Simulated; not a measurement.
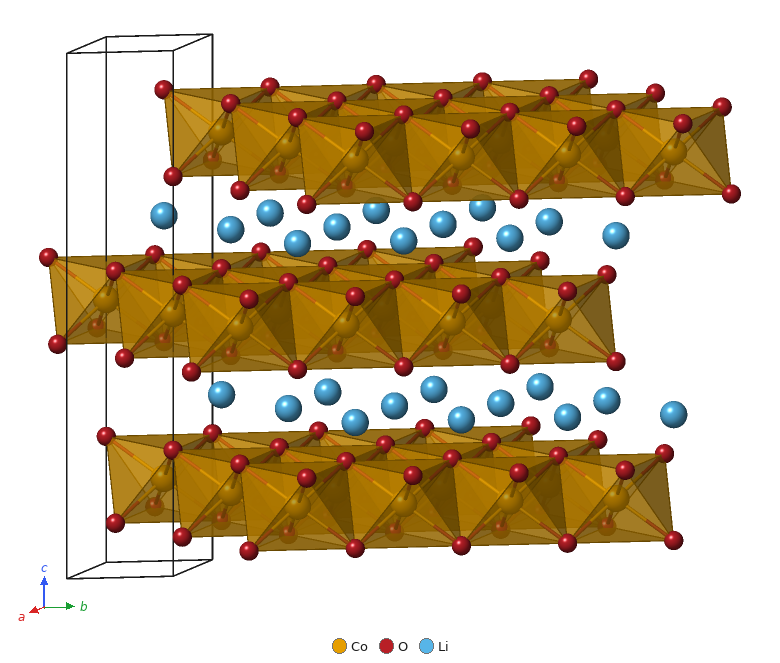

Polyhedra are drawn about Co (bonds: Co–O below 2.2 Å); other atoms are plain spheres.

LiCoO2 (space group R-3m, No. 166): the geometry relaxed with the program, DFT r2SCAN, scalar-relativistic, plane waves, PAW.

Sharing among the drawn polyhedra:

| site | polyhedron | corner-sharing neighbours | edge-sharing | face-sharing | bond (Å) |
| --- | --- | --- | --- | --- | --- |
| Co | CoO6 octahedron | 0 | 6 | 0 | 1.91 |

They form layers of edge-sharing octahedra parallel to (001). Their corner atoms also have Li as close neighbours (those links are not drawn).

Cost: the r2SCAN cell relaxation behind this (4 atoms in its input) took 61 s on one thread (processor not recorded). The program was a development build.
